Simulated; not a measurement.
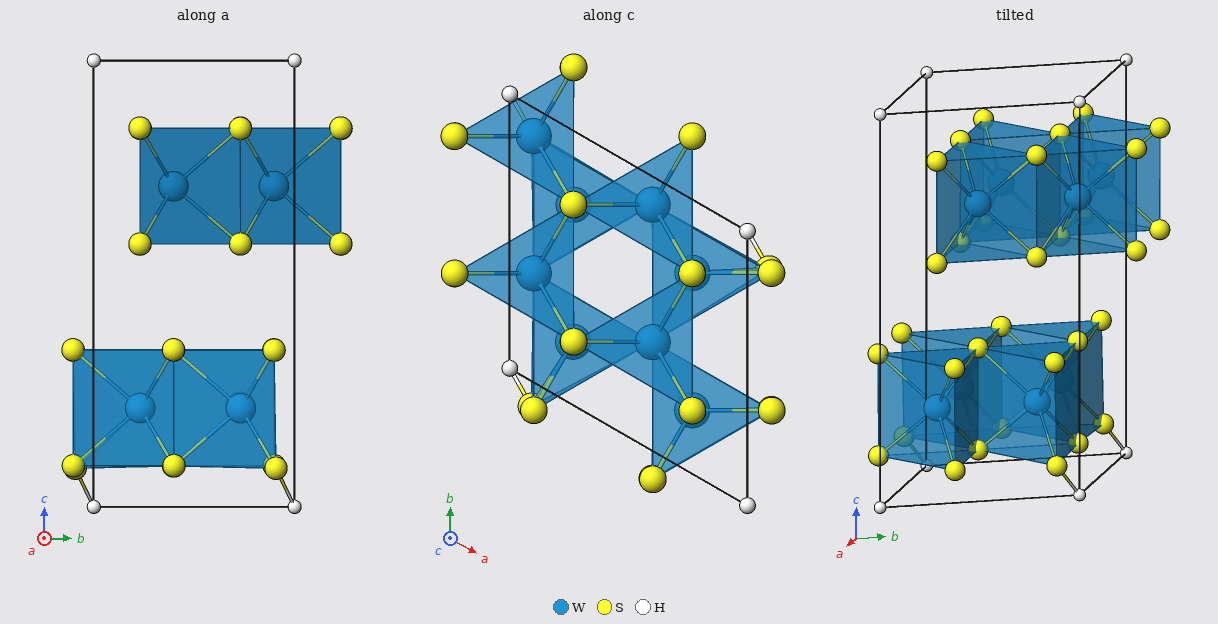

The crystal in a polyhedral representation, seen along the a axis, along the c axis and slightly off an axis. The parallelepiped is the simulation cell. Some neighbours outside the box are added.

State composition, symmetry and coordination.

- The formula is HW8S16.
- Apart from translations it has no symmetry (space group P1).
- There are 25 atoms in the cell: 1 H, 8 W, 16 S.
- The polyhedra are WS6 trigonal prisms; they share edges.
- Around each W lie six S in a distorted trigonal prismatic arrangement. About every H there is one S. Some metal-metal contacts may not be counted.
- The contacts within bonding distance build WS2 and HW4S8 layers parallel to (001).

Starting structure: a structure listed in the Materials Project, repeated into a supercell with a point defect put in. The atoms were relaxed in a fixed cell with the program, DFT PBE+D3(BJ), scalar-relativistic, plane waves, PAW.

Cost: the PBE+D3(BJ) relaxation behind this (25 atoms in its input) took 18 min of wall time on 4 threads of Arm Neoverse V2, with a peak memory of 1.8 GiB. The host was shared with other jobs. The program was a development build.
